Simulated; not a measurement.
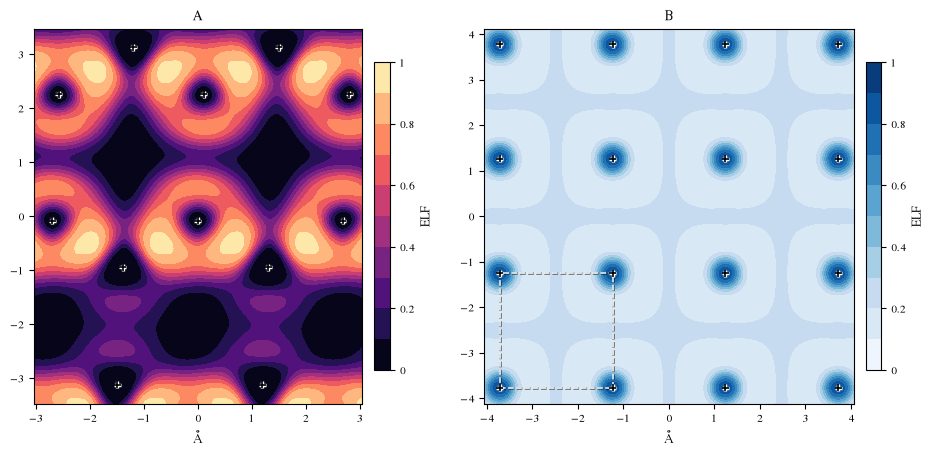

The electron localisation function of 2 systems, each on a plane through atoms (crosses mark nuclei in the plane).

Theory: DFT PBE, scalar-relativistic, plane waves, PAW.

System 1: BN, the (011̄) plane of the conventional cell. Space group P2₁/c; a point of a scan over the structure, not its minimum; a structure from a database of computed crystals, not necessarily the ambient phase; changed on purpose from its base cell (engineering shear strain xz -0.0700, normal strain along z +0.0550); computed pressure about −17 GPa in this cell; PAW files of the earlier set (soft_1).

```
B N
1.0
     0.08922    0.00000   -2.68940
     0.00000    4.42268    0.00000
     4.33346    0.00000    2.53461
B N
4 4
Direct
  0.67428 0.82572 0.17428
  0.32572 0.32572 0.32572
  0.67428 0.67428 0.67428
  0.32572 0.17428 0.82572
  0.31261 0.81261 0.81261
  0.31261 0.68739 0.31261
  0.68739 0.31261 0.68739
  0.68739 0.18739 0.18739
```

System 2: Cu, the (010) plane of the conventional cell. Space group Cmcm; a cell that goes back to a database of computed crystals (as listed there, or changed since), not necessarily the ambient phase; computed without spin polarisation; PAW files of the earlier set (soft_1).

```xyz
4
Lattice="2.4773 0.0000 0.0000 0.0000 8.0618 0.0000 0.0000 0.0000 2.5142" Properties=species:S:1:pos:R:3 pbc="T T T"
Cu    0.0000    6.9812    0.6286
Cu    1.2386    2.9503    0.6286
Cu    0.0000    1.0806    1.8857
Cu    1.2386    5.1115    1.8857
```

Match each panel to its system.

Panel A is system 1, BN: the plane holds B and N. B–N (1.56 Å): the ELF peaks at about 0.95 between the atoms: a shared but strongly polarised pair. Panel B is system 2, Cu: the plane holds Cu. Cu–Cu (2.48 Å): the ELF is about 0.20 at the midpoint: no shared electron pair shows on this line.

Cost: of two timed runs behind this (PBE single point; inputs of 2 to 8 atoms), the shorter took 16 s of wall time and the longer 46 s, on 2 threads of Arm Neoverse N1. Launch command: `dft run input.yaml --threads 2 --pin off --max-ram 4096MiB --backend cpu --events-out ev --progress --plain --runs-dir out`. The hosts were shared, and the program was a development build.
